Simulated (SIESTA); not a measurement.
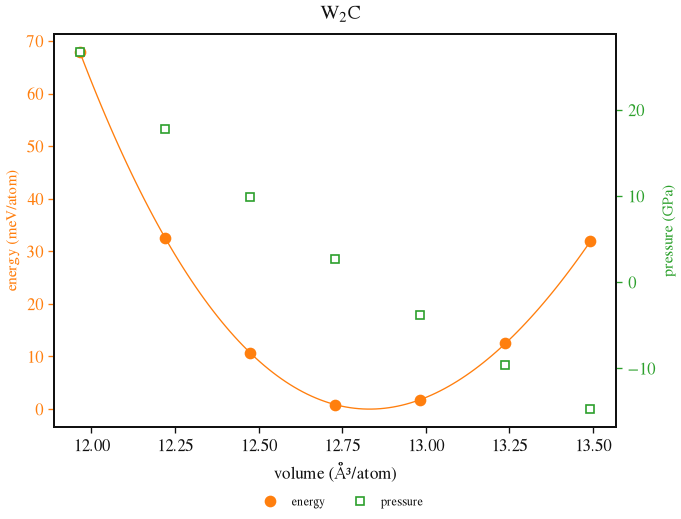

The picture above shows the energy and pressure against volume for W₂C, space group P-3m1 (No. 164).

Cell as given: a = 3.070 Å, b = 3.070 Å, c = 4.678 Å, α = 90.00°, β = 90.00°, γ = 120.00°; 3 atoms.

How it was computed, with SIESTA 5.4.2: DFT in numerical atomic orbitals with pseudopotentials, no spin polarisation; energies at scaled volumes of the given cell, shape and fractions fixed, counted from the fit's minimum, third-order Birch-Murnaghan fit. Level: PBE.

```tsv
setting	value
k mesh	10×10×6
occupations	Fermi–Dirac
smearing width	0.05 eV
potentials	PseudoDojo 0.4 standard, converted to PSML, two zetas on semicore shells
program settings	basis DZP, mesh cutoff 800 Ry
```

**What equilibrium volume and bulk modulus follow from the curve?**

A third-order Birch–Murnaghan fit gives V0 = 12.83 Å³/atom, B0 = 328 GPa and B′ = 4.3.

**How does the pressure vary with volume?**

It falls from 26.70 GPa at volume 11.97 Å³/atom to −14.74 GPa at 13.49 Å³/atom, and changes sign near 12.84 Å³/atom.

Note: mulliken charges mean little with such far-reaching orbitals; short basis over semicore shells; the atomic fractions, and in a volume scan the shape, are frozen while scaling, which makes layered, chain and framework solids too stiff.

Timing: a run of the PBE equation of state behind this (3 atoms in its input) took 15 min of wall time on one thread of Intel Xeon at 2.7 GHz. The host was shared, so the time is rough.
